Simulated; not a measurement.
Input of the run:

```
crystal:
  lattice:
    - [-1.9414743371, 1.9414743371, 4.5612486317]
    - [1.9414743371, -1.9414743371, 4.5612486317]
    - [1.9414743371, 1.9414743371, -4.5612486317]
  atoms:
    - { symbol: Zr, position: [0.0, 0.0, 0.0] }
    - { symbol: Ga, position: [0.5, 0.5, 0.0] }
    - { symbol: Ga, position: [0.75, 0.25, 0.5] }
    - { symbol: Ga, position: [0.25, 0.75, 0.5] }
basis:
  ecutwfc: 500
kpoints:
  mp_grid: { grid: [14, 14, 14] }
  band_path:
    path:
      - [[0.0, 0.0, 0.0], [0.0, 0.0, 0.5], [0.25, 0.25, 0.25], [0.0, 0.5, 0.0], [0.0, 0.0, 0.0], [0.5, 0.5, -0.5], [0.29529349, 0.70470651, -0.29529349]]
      - [[-0.29529349, 0.29529349, 0.29529349], [0.0, 0.0, 0.0]]
      - [[0.0, 0.0, 0.5], [-0.09058699, 0.09058699, 0.5]]
      - [[0.5, 0.5, -0.09058699], [0.5, 0.5, -0.5]]
    npoints: 14
hamiltonian:
  xc: r2scan
scf:
  occupations: { method: gaussian, width: 0.1 }
  n_extra_bands: 10
output:
  forces: true
  stress: true
  eigenvalues: true
  populations: true
  dos: { projected: true, de: 0.02, nscf_kmesh: { grid: [21, 21, 21] } }
  bader: true
  write_density: true
  write_potential: true
  elf: true
  volumetric_format: npy
```

Launched with:
```bash
dft run input.yaml --threads 1 --pin off --max-ram 2560MiB --backend cpu --events-out ev --progress --plain --runs-dir out
```

Predict the main features of the band structure and density of states. The path is Γ–X–P–N–Γ–M–S|S0–Γ|X–R|G–M.

A metal: 3 bands cross the Fermi level along this path. At X the nearest levels lie 1.38 eV below and 2.40 eV above the Fermi level. The density of states at the Fermi level is about 1 per eV and cell (mean within 0.25 eV), or 0.26 per atom. By projected weight, the states within 0.3 eV of the Fermi level are Zr 4d (60 %) and Ga 4p (35 %).

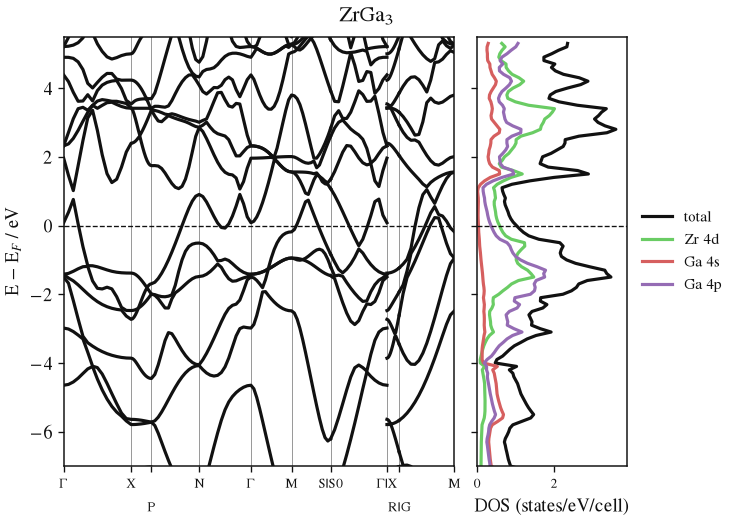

Band structure and density of states. Energies are counted from the Fermi level. The partial curves are projected on Löwdin-orthogonalised atomic shells.

Timing: the r2SCAN single point behind this (4 atoms in its input) took 3.5 min (wall time) on one thread of Arm Neoverse V2, with a peak memory of 1.6 GiB. The host was shared with other jobs. The program was a development build.
